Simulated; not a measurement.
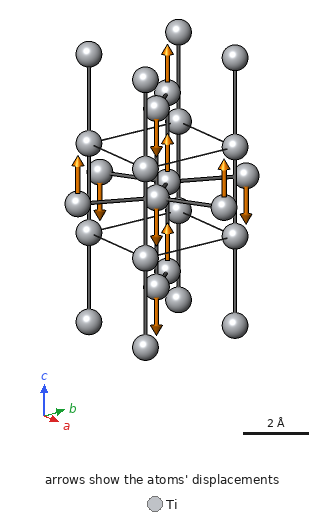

The lowest optical mode of solid Ti, space group P6/mmm (No. 191), at the zone centre. The orange arrows are the displacements of the atoms (eigenvector over the root of the mass), of arbitrary overall length and sign. The picture is a ball-and-stick view of the cell of the calculation, seen slightly off an axis.

These are results of DFT PBE, scalar-relativistic, plane waves, PAW, not measurements.

The input:
```yaml
crystal:
  lattice:
    - [4.5896334696, 0.0, 0.0]
    - [-2.2948167348, 3.9747391787, 0.0]
    - [0.0, 0.0, 2.8295856858]
  atoms:
    - { symbol: Ti, position: [0.0, 0.0, 0.0] }
    - { symbol: Ti, position: [0.3333333333, 0.6666666667, 0.5] }
    - { symbol: Ti, position: [0.6666666667, 0.3333333333, 0.5] }
basis:
  ecutwfc: 420
kpoints:
  mp_grid: { grid: [12, 12, 14] }
hamiltonian:
  xc: pbe
scf:
  occupations: { method: fermi_dirac, width: 0.15 }
output:
  eigenvalues: true
phonons:
  method: dfpt
  eigenvectors: true
```

Command:
```bash
dft run input.yaml --threads 1 --pin off --max-ram 3072MiB --backend cpu --events-out ev --progress --plain --runs-dir out
```

The frequencies depend somewhat on the k-mesh and the smearing.

> Is the structure stable against all modes at this point?

Yes: this softest mode has a real frequency, and so have all others here. That speaks for this wave vector alone: the rest of the zone isn't judged here. This is the B₁g mode at 119 cm⁻¹, the lowest optical level, silent by symmetry (neither infrared- nor Raman-active). The Ti (1a) atoms stay at rest; all motion is along c; atoms of one kind move against one another, with no net shift of their sublattice.

The PBE phonon run behind this needed 98 s on one thread of Intel Xeon 6975P-C (Granite Rapids), with a peak memory of 1.7 GiB. The host was shared with other jobs. The program was a development build.
